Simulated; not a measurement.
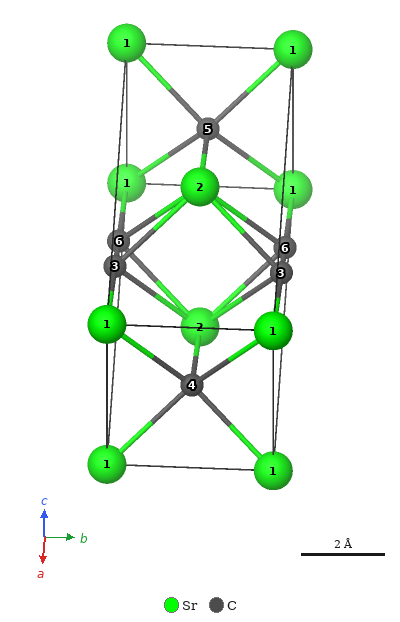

Figure 1. The input geometry (ball-and-stick view of the cell of the calculation, set on other vectors, seen at an oblique angle; atoms are numbered from 1 in the order of the input). An atom can appear more than once, as a periodic image.

**Run report: SrC2, geometry relaxation (part 1 of 2)**

SrC2 (C2/m, 6 atoms in the cell), computed with DFT PBEsol, scalar-relativistic, plane waves, PAW, no spin polarisation.

The structure derives from an entry of the Crystallography Open Database. It belongs to a series of runs on one base structure; here: shear of c along a, cell held, atoms relaxed: +4.0 %. Figures and captions count atoms from 1; the log counts them from 0 in places.

What the program printed
```
Warning: output.stress: scf.convergence.dr2_threshold = 6.4e-8 eV (the default of a walk held to its f_tol) is looser than the 6e-10 eV advised for a printed stress (1e-10 eV for each atom of the cell: 6). What an SCF threshold leaves in a stress goes as its square root, and in the free energy as the threshold itself, and one threshold admits the most on a small cell: of the crystals measured, under no hybrid functional and no lock of the moments, on runs that ended without the residual-converged pass, on stresses that held no estimate of that error, the worst erred by over 100 MPa in a component at 1e-7 eV an atom and by under 5 at 1e-10. Every solve of this run answers to scf.convergence.dr2_threshold, and the tensor of one is reported: a single SCF on the reported geometry and on this run's grids (its basis.xc_grid and basis.ecutrho_ratio typed), with scf.convergence.dr2_threshold at 6e-10 eV or tighter, prints it and tightens no other solve. Else set scf.convergence.dr2_threshold to 6e-10 eV or tighter. The threshold is an SCF's pass mark: one that does not reach it within its budget of iterations ends unconverged, or closes short of it on a stop that the run arms, and scf.convergence.dr2_threshold's page says what that costs each kind of run
Engine: dft, aarch64-unknown-linux-gnu
Pseudopotentials: kind: paw
Pseudopotential: Sr, paw, valence charge 10, recommended cutoff 420 eV (normal), Sr.paw
Pseudopotential: C, paw, valence charge 4, recommended cutoff 420 eV (normal), C.paw
Functional definition: PBEsol
  exchange = pbesol_x
  correlation = pbesol_c
Crystal: 6 atoms, lattice volume = 110.625 Å³
Basis set: ecut = 420 eV, 2169 PW (Γ), exchange–correlation on 60×60×96 points (8 copies of the dense FFT grid, shifted against one another)
Bands: 24, of which v1, the nominal top of the filled ones, is band 18 counted from 1 (17 counted from 0)
Symmetry: 8 space group operations
Space group: C2/m (ITA 12), of the structure as read, at distance tolerance 4.8e-5 Å
k-points: 90 of 256
Non-local potential: Sr, projectors of the file, l = 0: 3, l = 1: 2, l = 2: 2
Non-local potential: C, projectors of the file, l = 0: 2, l = 1: 2, l = 2: 1
PAW form: soft (Blöchl's): semilocal exchange-correlation on the pseudo side does not see the compensation charge
PAW frozen core: Sr, regenerated for the run's functional, and the local potential with it (the file was generated under x = pbe(κ = 0.804, μ = 0.2195149727645171), c = pbe(β = 0.06672455060314922))
PAW frozen core: C, regenerated for the run's functional, and the local potential with it (the file was generated under x = pbe(κ = 0.804, μ = 0.2195149727645171), c = pbe(β = 0.06672455060314922))
PAW one-centre angular grid: Sr, 110 points (default); XC on 64 Gauss nodes
PAW one-centre angular grid: C, 110 points (default); XC on 64 Gauss nodes
Initial density: superposition of atomic densities (neutral atoms: chi_scale 0, normalization atom), corrected by the library's trained network
Initial wavefunctions: pseudopotential atomic-orbital guess
Functional: x = pbesol(κ = 0.804, μ = 0.12345679012345678), c = pbesol(β = 0.046)
SCF iter   1: F=—  HF=-7970.631989 eV  |F-HF|=—  |Δ(HF+E_count)|=         —  Δρ=5.16e-3  dr2=3.68e-2  ethr=1.77e-3  ⟨swp⟩=10.7  Hψ=14752  notcnv=0
preconditioner: auto → Resta (q_TF=auto, 2.263 Å⁻¹)  ε∞=3.3  [insulator: Δε(μ)=1.342 eV  Ē_g=13.166 eV  σ=0.020 eV  W_gap=1.00  n_scr=20 (ndim 8)  ℏωp=20.0 eV  f_vac=0.000  D(μ)=0.00/eV (n_scr^D=0)  ε∞_Penn≈3.3]
SCF iter   2: F=—  HF=-7970.624281 eV  |F-HF|=—  |Δ(HF+E_count)|=   7.71e-3  Δρ=1.85e-3  dr2=4.33e-3  ethr=1.02e-4  ⟨swp⟩=2.6  Hψ=4071  notcnv=0  defer=162
SCF iter   3: F=—  HF=-7970.624257 eV  |F-HF|=—  |Δ(HF+E_count)|=   2.46e-5  Δρ=4.56e-4  dr2=1.52e-4  ethr=1.20e-5  ⟨swp⟩=2.5  Hψ=3142  notcnv=0  defer=163
SCF iter   4: F=—  HF=-7970.624350 eV  |F-HF|=—  |Δ(HF+E_count)|=   9.37e-5  Δρ=1.03e-4  dr2=1.80e-5  ethr=4.22e-7  ⟨swp⟩=2.1  Hψ=3393  notcnv=0  defer=163
iter 5 did not close the SCF: its close was put off for the readings that it lacked (scf_convergence_deferred on its scf_iter line)
SCF iter   5: F=-7970.624351 eV  HF=-7970.624350 eV  |F-HF|=8.95e-7  |Δ(HF+E_count)|=   3.96e-7  Δρ=2.94e-5  dr2=7.76e-7  ethr=5.00e-8  ⟨swp⟩=2.1  Hψ=2765  notcnv=0  defer=163
SCF iter   6: F=-7970.624351 eV  HF=-7970.624351 eV  |F-HF|=7.15e-9  |Δ(HF+E_count)|=   1.03e-6  Δρ=5.31e-6  dr2=2.99e-8  ethr=2.15e-9  ⟨swp⟩=15.4  Hψ=19579  notcnv=0
SCF 1 converged in 6 iterations: F = -7970.624351 eV  dr2 = 2.99e-8
  greatest PAW one-centre occupation: 0.987 electrons in one spin orbital (limit 2), on the Sr atom at site 1 (counted from 0), in its partial waves of l = 0
relax step   1: F+E_penalty+E_count = -7970.62435090 eV  Δ(F+E_penalty+E_count) = +0.000e0 eV  max|allowed force component| = 1.067e-1 eV/Å  Δτ_max = 0.0000 Å  (6 SCF iters, dr2 threshold 1.60e-6 eV, accepted)
Initial density: handed on by an earlier stage of this run
Initial wavefunctions: those handed on with the density
iter 1 solved again at ethr=8.41e-5 eV; its pass at ethr=3.10e-3 eV (dr2=3.03e-2 eV) is discarded
SCF iter   1: F=—  HF=-7970.631416 eV  |F-HF|=—  |Δ(HF+E_count)|=         —  Δρ=7.15e-3  dr2=3.05e-2  ethr=8.41e-5  ⟨swp⟩=2.1  Hψ=8471  notcnv=0  defer=162
preconditioner: auto → Resta (q_TF=auto, 2.263 Å⁻¹)  ε∞=3.3  [insulator: Δε(μ)=1.477 eV  Ē_g=13.175 eV  σ=0.020 eV  W_gap=1.00  n_scr=20 (ndim 8)  ℏωp=20.0 eV  f_vac=0.000  D(μ)=0.00/eV (n_scr^D=0)  ε∞_Penn≈3.3]
SCF iter   2: F=—  HF=-7970.624791 eV  |F-HF|=—  |Δ(HF+E_count)|=   6.63e-3  Δρ=3.37e-3  dr2=6.90e-3  ethr=8.41e-5  ⟨swp⟩=2.0  Hψ=2353  notcnv=0  defer=162
SCF iter   3: F=—  HF=-7970.623264 eV  |F-HF|=—  |Δ(HF+E_count)|=   1.53e-3  Δρ=3.04e-4  dr2=9.49e-5  ethr=1.92e-5  ⟨swp⟩=2.1  Hψ=3094  notcnv=0  defer=162
SCF iter   4: F=—  HF=-7970.623313 eV  |F-HF|=—  |Δ(HF+E_count)|=   4.86e-5  Δρ=6.72e-5  dr2=6.25e-6  ethr=2.64e-7  ⟨swp⟩=2.5  Hψ=3487  notcnv=0  defer=162
SCF iter   5: F=-7970.623315 eV  HF=-7970.623315 eV  |F-HF|=1.33e-7  |Δ(HF+E_count)|=   2.52e-6  Δρ=2.18e-5  dr2=5.61e-7  ethr=1.98e-9  ⟨swp⟩=20.4  Hψ=20900  notcnv=0
SCF 2 converged in 5 iterations: F = -7970.623315 eV  dr2 = 5.61e-7
relax step   2: F+E_penalty+E_count = -7970.62331515 eV  Δ(F+E_penalty+E_count) = +1.036e-3 eV  max|allowed force component| = 1.868e-1 eV/Å  Δτ_max = 0.0378 Å  (5 SCF iters, dr2 threshold 7.12e-7 eV, rejected (line search))
SCF iter   1: F=—  HF=-7970.627983 eV  |F-HF|=—  |Δ(HF+E_count)|=         —  Δρ=3.75e-3  dr2=8.34e-3  ethr=2.30e-4  ⟨swp⟩=3.1  Hψ=5251  notcnv=0  defer=160
preconditioner: auto → Resta (q_TF=auto, 2.263 Å⁻¹)  ε∞=3.3  [insulator: Δε(μ)=1.458 eV  Ē_g=13.182 eV  σ=0.020 eV  W_gap=1.00  n_scr=20 (ndim 8)  ℏωp=20.0 eV  f_vac=0.000  D(μ)=0.00/eV (n_scr^D=0)  ε∞_Penn≈3.3]
SCF iter   2: F=—  HF=-7970.626194 eV  |F-HF|=—  |Δ(HF+E_count)|=   1.79e-3  Δρ=1.77e-3  dr2=1.92e-3  ethr=2.32e-5  ⟨swp⟩=1.9  Hψ=3063  notcnv=0  defer=160
SCF iter   3: F=—  HF=-7970.625798 eV  |F-HF|=—  |Δ(HF+E_count)|=   3.96e-4  Δρ=1.70e-4  dr2=2.52e-5  ethr=5.34e-6  ⟨swp⟩=2.0  Hψ=2717  notcnv=0  defer=160
SCF iter   4: F=—  HF=-7970.625825 eV  |F-HF|=—  |Δ(HF+E_count)|=   2.71e-5  Δρ=3.90e-5  dr2=2.24e-6  ethr=7.00e-8  ⟨swp⟩=2.3  Hψ=3470  notcnv=0  defer=160
SCF iter   5: F=—  HF=-7970.625825 eV  |F-HF|=—  |Δ(HF+E_count)|=   2.42e-7  Δρ=1.09e-5  dr2=1.50e-7  ethr=6.22e-9  ⟨swp⟩=2.0  Hψ=2903  notcnv=0  defer=160
SCF iter   6: F=-7970.625825 eV  HF=-7970.625825 eV  |F-HF|=6.52e-9  |Δ(HF+E_count)|=   6.63e-8  Δρ=3.83e-6  dr2=1.20e-8  ethr=2.78e-10  ⟨swp⟩=18.1  Hψ=18435  notcnv=0
SCF 3 converged in 6 iterations: F = -7970.625825 eV  dr2 = 1.20e-8
relax step   3: F+E_penalty+E_count = -7970.62582533 eV  Δ(F+E_penalty+E_count) = -1.474e-3 eV  max|allowed force component| = 1.129e-1 eV/Å  Δτ_max = 0.0181 Å  (6 SCF iters, accepted)
SCF iter   1: F=—  HF=-7970.625888 eV  |F-HF|=—  |Δ(HF+E_count)|=         —  Δρ=7.54e-4  dr2=6.59e-4  ethr=1.88e-6  ⟨swp⟩=2.6  Hψ=4988  notcnv=0  defer=162
preconditioner: auto → Resta (q_TF=auto, 2.263 Å⁻¹)  ε∞=3.3  [insulator: Δε(μ)=1.480 eV  Ē_g=13.197 eV  σ=0.020 eV  W_gap=1.00  n_scr=20 (ndim 8)  ℏωp=20.0 eV  f_vac=0.000  D(μ)=0.00/eV (n_scr^D=0)  ε∞_Penn≈3.3]
SCF iter   2: F=—  HF=-7970.625705 eV  |F-HF|=—  |Δ(HF+E_count)|=   1.83e-4  Δρ=2.50e-4  dr2=4.17e-5  ethr=1.83e-6  ⟨swp⟩=2.0  Hψ=3475  notcnv=0  defer=160
SCF iter   3: F=—  HF=-7970.625692 eV  |F-HF|=—  |Δ(HF+E_count)|=   1.26e-5  Δρ=5.75e-5  dr2=1.29e-6  ethr=1.16e-7  ⟨swp⟩=2.0  Hψ=2897  notcnv=0  defer=160
SCF iter   4: F=-7970.625692 eV  HF=-7970.625692 eV  |F-HF|=9.37e-10  |Δ(HF+E_count)|=   2.71e-7  Δρ=4.96e-6  dr2=1.80e-8  ethr=2.21e-9  ⟨swp⟩=16.4  Hψ=18712  notcnv=0
SCF 4 converged in 4 iterations: F = -7970.625692 eV  dr2 = 1.80e-8
relax step   4: F+E_penalty+E_count = -7970.62569215 eV  Δ(F+E_penalty+E_count) = +1.332e-4 eV  max|allowed force component| = 1.514e-1 eV/Å  Δτ_max = 0.0018 Å  (4 SCF iters, dr2 threshold 7.97e-7 eV, rejected (line search))
SCF iter   1: F=—  HF=-7970.626060 eV  |F-HF|=—  |Δ(HF+E_count)|=         —  Δρ=4.51e-4  dr2=2.23e-4  ethr=9.88e-6  ⟨swp⟩=2.2  Hψ=4465  notcnv=0  defer=150
preconditioner: auto → Resta (q_TF=auto, 2.263 Å⁻¹)  ε∞=3.3  [insulator: Δε(μ)=1.453 eV  Ē_g=13.184 eV  σ=0.020 eV  W_gap=1.00  n_scr=20 (ndim 8)  ℏωp=20.0 eV  f_vac=0.000  D(μ)=0.00/eV (n_scr^D=0)  ε∞_Penn≈3.3]
SCF iter   2: F=—  HF=-7970.625992 eV  |F-HF|=—  |Δ(HF+E_count)|=   6.73e-5  Δρ=1.66e-4  dr2=1.91e-5  ethr=6.20e-7  ⟨swp⟩=2.0  Hψ=3537  notcnv=0  defer=141
SCF iter   3: F=—  HF=-7970.625999 eV  |F-HF|=—  |Δ(HF+E_count)|=   7.02e-6  Δρ=3.40e-5  dr2=5.65e-7  ethr=5.30e-8  ⟨swp⟩=2.0  Hψ=2898  notcnv=0  defer=141
SCF iter   4: F=-7970.625999 eV  HF=-7970.625999 eV  |F-HF|=9.17e-10  |Δ(HF+E_count)|=   8.45e-8  Δρ=4.91e-6  dr2=2.29e-8  ethr=2.78e-10  ⟨swp⟩=15.5  Hψ=17667  notcnv=0
SCF 5 converged in 4 iterations: F = -7970.625999 eV  dr2 = 2.29e-8
relax step   5: F+E_penalty+E_count = -7970.62599921 eV  Δ(F+E_penalty+E_count) = -1.739e-4 eV  max|allowed force component| = 1.987e-3 eV/Å  Δτ_max = 0.0009 Å  (4 SCF iters, accepted)
```

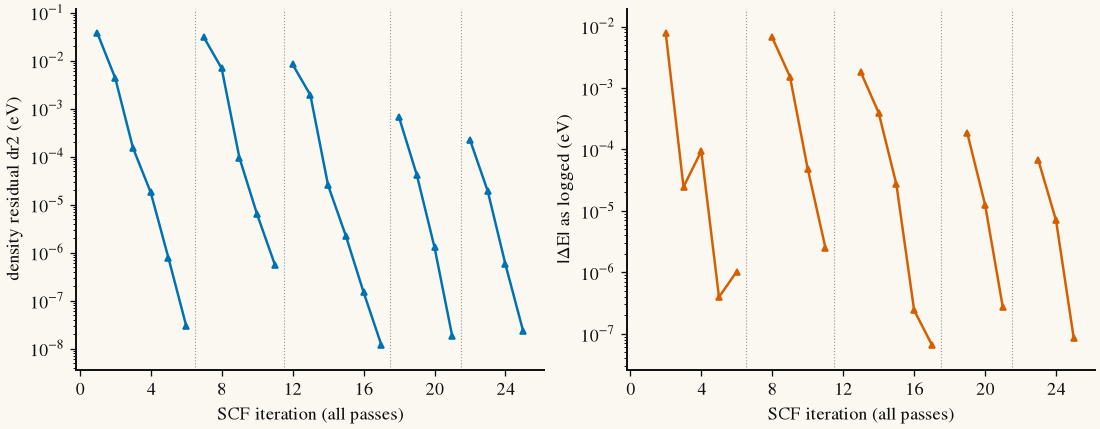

Figure 2. Convergence of the self-consistent field: density residual dr2 and size of the energy change against the SCF iteration. The dotted lines part the SCF passes of the relaxation: geometry steps, rejected trials and re-solves on a re-selected basis. The 5 passes take 4 to 6 iterations each, 25 in all.

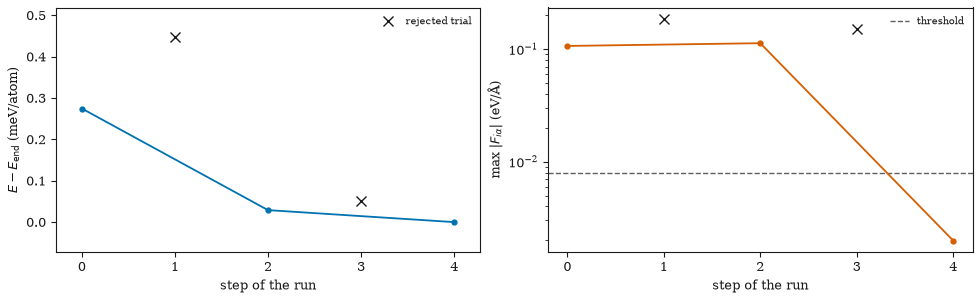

Figure 3. Progress of the relaxation, step by step (the first geometry is step 0 here and step 1 in the log).

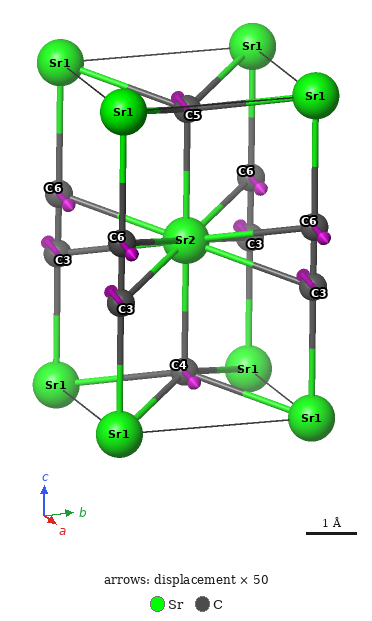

Figure 4. The starting structure with the displacements as pink arrows, magnified 50 times (ball-and-stick view of the cell of the calculation, seen slightly off an axis). Over 4 geometry steps the energy falls by 0.3 meV per atom. The largest force component goes from 0.11 to 0.002 eV/Å. The line search rejected the trial steps at points 1, 3 (counted from 0) and went back. The largest moves, 0.018 Å, are those of C3, C4, C5 and C6. Sr stays in place. The lattice vectors keep their values. Distances before and after: Sr1–C4 2.903 → 2.890 Å. The space group stays C2/m (No. 12). (Atoms are counted from 1 in the order of the input.)

Timing: the PBEsol relaxation behind this (6 atoms in its input) took 60 s of wall time on one thread of Arm Neoverse V2, with a peak memory of 0.46 GiB. Launch command: `dft run input.yaml --threads 1 --pin off --max-ram 2560MiB --backend cpu --events-out ev --progress --plain --runs-dir out`. The host was shared with other jobs. The program was a development build.
